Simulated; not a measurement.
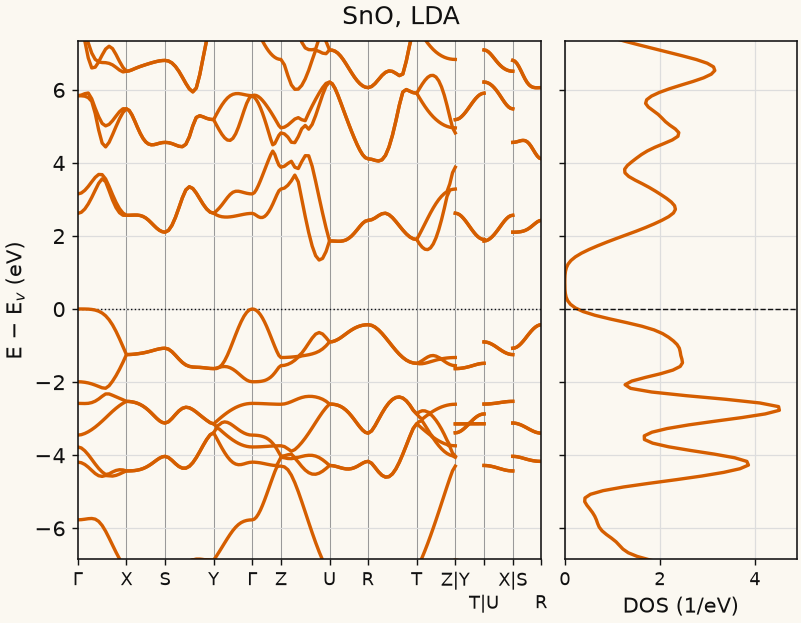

Band structure and density of states. Energies are counted from the top of the valence band. The DOS curve is built from the levels of the k mesh with Gaussians 0.55 eV wide, which also blur the band edges; ripples of that width can come from the mesh.

### What lattice type does the k path imply?

A primitive orthorhombic lattice: the path Γ–X–S–Y–Γ–Z–U–R–T–Z|Y–T|U–X|S–R runs through the special points of its Brillouin zone.

Structure: SnO, space group Pmn2_1 (No. 31), 4 atoms in the cell; a = 3.36 Å, b = 5.67 Å, c = 4.22 Å, α = 90.00°, β = 90.00°, γ = 90.00°.

Computed with an electronic-structure code: LDA, built-in PAW, no spin polarisation, no spin-orbit coupling, 8×5×6 k mesh, 420 eV cutoff, Fermi-Dirac smearing of 0.05 eV.

### Read off the fundamental gap and say whether it is direct.

The bands leave a gap. The gap along this path is 1.34 eV and indirect, from the valence-band top at Γ to the conduction-band bottom between Z and U; the smallest direct gap is 1.98 eV, between Z and U.

### How much do the top valence band and the lowest conduction band disperse along the path?

The top valence band spans 1.6 eV and the lowest conduction band 2.3 eV.

### How many bands meet at the valence-band top?

The top valence level at Γ is a single band, not degenerate (spin aside).

### What are the direct gaps at U, S and T?

The direct gaps are 2.76 eV at U, 3.18 eV at S and 3.39 eV at T.

The PAW data sets were made with another functional. LDA, GGA and most meta-GGA functionals understate gaps. The cell is at −5 GPa in this functional. The usual form of SnO is litharge (tetragonal). In reduced coordinates of the cell that was run, X is (−0.5, 0, 0), S is (−0.5, 0, −0.5), Y is (0, 0, −0.5), Z is (0, −0.5, 0), U is (−0.5, −0.5, 0), R is (−0.5, −0.5, −0.5) and T is (0, −0.5, −0.5).

Run time: the LDA band structure behind this (4 atoms in its input) took 18 s (wall time) on 2 threads of AMD EPYC 7R13 (Zen 3), with a peak memory of 0.49 GiB. Launch command: `dft run input.yaml --threads 2 --pin off --max-ram 5632MiB --backend cpu --events-out ev --progress --plain --runs-dir out`. The host was shared, and the program was a development build.
